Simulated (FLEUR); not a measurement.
# Energy of GaN along an even scaling of the cell

System: GaN (2 atoms in the cell).
Method: Kohn-Sham DFT of a periodic cell, PBEsol, all-electron, no spin polarisation (FLEUR MaX-R8.1 (later development tree)).

The 5 runs differ only in the geometry, by an even scaling of the cell at fixed fractional positions. The structure derives from a Materials Project entry.

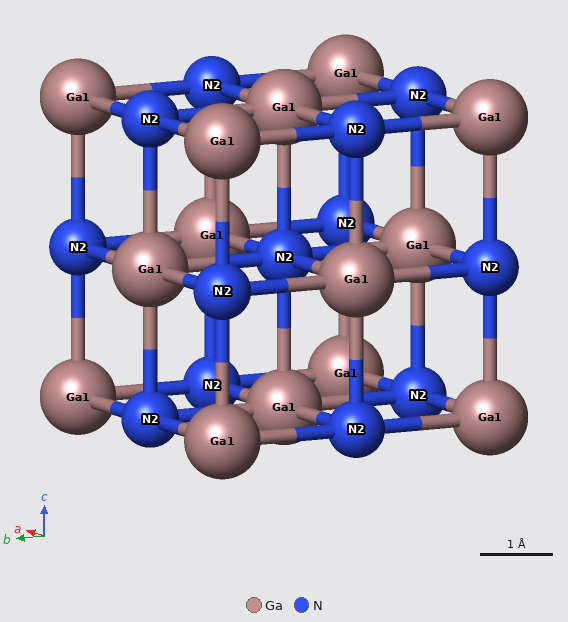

Figure 1. The structure of run 3 (ball-and-stick view of the cell 4 times as large as that of the calculation, set on its symmetry axes, seen at an oblique angle; atoms are numbered from 1 in the order of the input).

### Input of run 3
```
<?xml version="1.0" encoding="UTF-8" standalone="no"?>
<fleurInput fleurInputVersion="0.39">
   <comment>
      GaN                                                                                                 
   </comment>
   <calculationSetup>
      <cutoffs Kmax="4.78" Gmax="14.8" GmaxXC="14.8" numbands="0"/>
      <scfLoop itmax="60" minDistance="0.00001" maxIterBroyd="15" imix="Anderson" alpha="0.05" precondParam="0.0" spinf="2.0" sdNocoIR="T"/>
      <coreElectrons ctail="T" frcor="F" kcrel="0" coretail_lmax="0"/>
      <xcFunctional name="PBEs" relativisticCorrections="F"/>
      <magnetism jspins="1"/>
      <soc l_soc="F" theta="0.0" phi="0.0" spav="F"/>
      <expertModes spex="0" secvar="F"/>
      <geometryOptimization l_f="F" forcealpha="1.0" forcemix="BFGS" epsdisp="0.00001" epsforce="0.00001"/>
      <ldaU l_linMix="F" mixParam="0.05" spinf="1.0"/>
   </calculationSetup>
   <cell>
      <bzIntegration valenceElectrons="26.0" mode="hist" fermiSmearingEnergy="0.00183747">
         <kPointListSelection listName="default-1"/>
         <!-- k-points included here -->
         <xi:include xmlns:xi="http://www.w3.org/2001/XInclude" href="kpts.xml"> </xi:include>
      </bzIntegration>
      <!-- symmetry operations included here -->
      <xi:include xmlns:xi="http://www.w3.org/2001/XInclude" href="sym.xml"> </xi:include>
      <bulkLattice scale="1.0000000000">
         <bravaisMatrix>
            <row-1>    0.0000000000000000     4.0350093616602809     4.0350093616602809</row-1>
            <row-2>    4.0350093616602809     0.0000000000000000     4.0350093616602809</row-2>
            <row-3>    4.0350093616602809     4.0350093616602809     0.0000000000000000</row-3>
         </bravaisMatrix>
      </bulkLattice>
   </cell>
   <atomSpecies>
      <species name="Gallium (Ga)" element="Ga" atomicNumber="31">
         <mtSphere radius="2.05" gridPoints="701" logIncrement="0.018"/>
         <atomicCutoffs lmax="8" lnonsphr="8"/>
         <electronConfig flipSpins="F">
            <coreConfig>(1s1/2) (2s1/2) (2p1/2) (2p3/2)</coreConfig>
            <valenceConfig>(3s1/2) (3p1/2) (3p3/2) (4s1/2) (3d3/2) (3d5/2) (4p1/2) (4p3/2)</valenceConfig>
            <stateOccupation state="(4p1/2)" spinUp="0.166667" spinDown="0.166667"/>
            <stateOccupation state="(4p3/2)" spinUp="0.333333" spinDown="0.333333"/>
         </electronConfig>
         <energyParameters s="4" p="4" d="3" f="4"/>
         <lo type="SCLO" l="0" n="3" eDeriv="0"/>
         <lo type="SCLO" l="1" n="3" eDeriv="0"/>
         <lo type="SCLO" l="1" n="3" eDeriv="1"/>
         <lo type="HELO" l="2" n="4" eDeriv="0"/>
         <lo type="HELO" l="2" n="4" eDeriv="1"/>
         <lo type="SCLO" l="3" n="4" eDeriv="2"/>
      </species>
      <species name="Nitrogen (N)" element="N" atomicNumber="7">
         <mtSphere radius="1.57" gridPoints="537" logIncrement="0.02"/>
         <atomicCutoffs lmax="8" lnonsphr="8"/>
         <electronConfig flipSpins="F">
            <coreConfig>(1s1/2)</coreConfig>
            <valenceConfig>(2s1/2) (2p1/2) (2p3/2)</valenceConfig>
            <stateOccupation state="(2p1/2)" spinUp="0.500000" spinDown="0.500000"/>
            <stateOccupation state="(2p3/2)" spinUp="1.000000" spinDown="1.000000"/>
         </electronConfig>
         <energyParameters s="2" p="2" d="3" f="4"/>
         <lo type="SCLO" l="0" n="2" eDeriv="2"/>
         <lo type="SCLO" l="1" n="2" eDeriv="2"/>
         <lo type="SCLO" l="2" n="3" eDeriv="2"/>
      </species>
   </atomSpecies>
   <atomGroups>
      <atomGroup species="Gallium (Ga)">
         <relPos label="                   1">.0000000000 .0000000000 .0000000000</relPos>
         <force calculate="T" relaxXYZ="TTT"/>
      </atomGroup>
      <atomGroup species="Nitrogen (N)">
         <relPos label="                   2">1.000/2.000 1.000/2.000 1.000/2.000</relPos>
         <force calculate="T" relaxXYZ="TTT"/>
      </atomGroup>
   </atomGroups>
   <output dos="F" band="F" slice="F">
      <checks vchk="F" cdinf="F"/>
      <bandDOS minEnergy="-.5*Htr" maxEnergy="0.5*Htr" sigma="0.015" storeEVData="T"/>
      <vacuumDOS vacdos="F" integ="F" star="F" nstars="0" locx1="0.0" locy1="0.0" locx2="0.0" locy2="0.0" nstm="0" tworkf="0.0"/>
      <unfoldingBand unfoldBand="F" supercellX="1" supercellY="1" supercellZ="1"/>
      <plotting iplot="0" polar="F">
         <plot TwoD="T" vec1="  1.0  0.0  0.0" vec2="  0.0  1.0  0.0" vec3="  0.0  0.0  1.0" zero="  0.0  0.0  0.0" file="plot"/>
      </plotting>
      <chargeDensitySlicing numkpt="0" minEigenval="0.0" maxEigenval="0.0" nnne="0" pallst="F"/>
      <specialOutput eonly="F"/>
      <moessbauerParams electricFieldGradient="T" isomerShift="T" coreHyperfine="T" valenceHyperfine="T"/>
      <magneticCircularDichroism mcd="F" energyLo="-10.0" energyUp="0.0"/>
   </output>
  <!-- We include the file relax.xml here to enable relaxations (see documentation) -->
  <xi:include xmlns:xi="http://www.w3.org/2001/XInclude" href="relax.xml"> <xi:fallback/> </xi:include>
</fleurInput>
```

Command:
```bash
inpgen -f crystal.txt -profile fastHighL; fleur_MPI
```

Run 4 has the same physical settings and fractional positions; its lattice vectors (Å) are:
```
   0.000000    2.163333    2.163333
   2.163333    0.000000    2.163333
   2.163333    2.163333    0.000000
```

### Results, with one run withheld

```csv
run,volume per atom (Å³),"free energy per atom, from the lowest run given (meV)",gap on the mesh (eV)
1,9.151,4.60,0.86
2,9.346,0.00,0.73
3,9.735,8.32,0.48
4,10.124,?,?
5,10.319,55.06,0.14
```

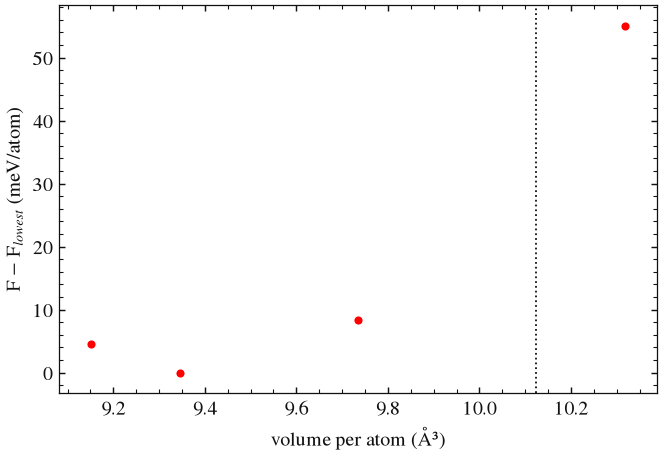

Figure 2. Free energy per atom of the runs given; the dotted line marks run 4.

What should run 4 give?

A quadratic polynomial in V^(−2/3) (the Birch–Murnaghan form), fitted to the 4 runs given, misses them by at most 0.12 meV per atom. With x = V^(−2/3) − 0.22107 Å⁻², it reads F = 3.7062 − 2107.4 x + 2.9572e+05 x² (meV per atom). At run 4 it gives 35.43 meV per atom, and the run itself gives 35.62. The fit has its minimum at 9.393 Å³ per atom, where V d²F/dV² gives 226 GPa: the bulk modulus at this level, since symmetry fixes the shape and the positions. The gap on the mesh goes, without turning, from 0.86 eV in run 1 to 0.14 eV in run 5; run 4 has 0.25 eV. These are gaps of this functional on this mesh, which can miss the band edges; they aren't the measured gap.

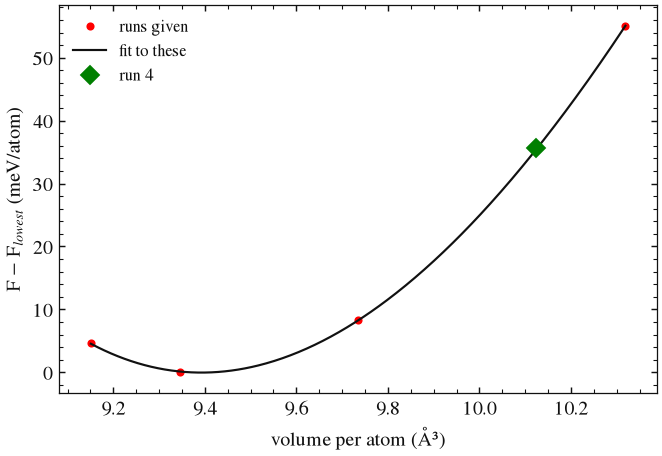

Figure 3. The fit and the withheld run.

### Output (run 4)
```
Welcome to FLEUR        (www.flapw.de)
      MaX-Release 8.1          (www.max-centre.eu)

 ========== k-point set info ==========
 Selected k-point list: default-1
 k-point list type: mesh
 11 x 11 x 11
 Number of k points: 56

 ------------Calculation Setup---------------------------
 Number of MPI-tasks      :            1
 Number of PE/node        :            1
 Number of OMP-threads    :            1
 Most efficient MPI parallelization for:
           1           2           4           7           8          14          28          56
 Additional eigenvalue parallelization possible
 Number of basis functions:          352
 Approximate size of matrices (H+S) per k-point:         0.002 GB
 --------------------------------------------------------

 Iteration:     1   Distance:      23.50955916 me/bohr^3

 Iteration:     2   Distance:      20.07710680 me/bohr^3

 Iteration:     3   Distance:       7.61327528 me/bohr^3

 Iteration:     4   Distance:       3.93548511 me/bohr^3

 Iteration:     5   Distance:       3.08956393 me/bohr^3

 Iteration:     6   Distance:       0.34382045 me/bohr^3

 Iteration:     7   Distance:       0.40192101 me/bohr^3

 Iteration:     8   Distance:       0.04379463 me/bohr^3

 Iteration:     9   Distance:       0.03956263 me/bohr^3

 Iteration:    10   Distance:       0.00515958 me/bohr^3

 Iteration:    11   Distance:       0.00095817 me/bohr^3

 Iteration:    12   Distance:       0.00011864 me/bohr^3

 Iteration:    13   Distance:       0.00006647 me/bohr^3

 Iteration:    14   Distance:       0.00000604 me/bohr^3

 ********************************************************************
 Run finished successfully
 Stop message:
   all done
 ********************************************************************
```

Time and hardware: 5 timed runs behind this (PBEsol equation of state; inputs of 2 atoms) took 26 to 30 s of wall time each (median 28 s), on one thread of Arm Neoverse V1. The hosts were shared, so the times are rough.
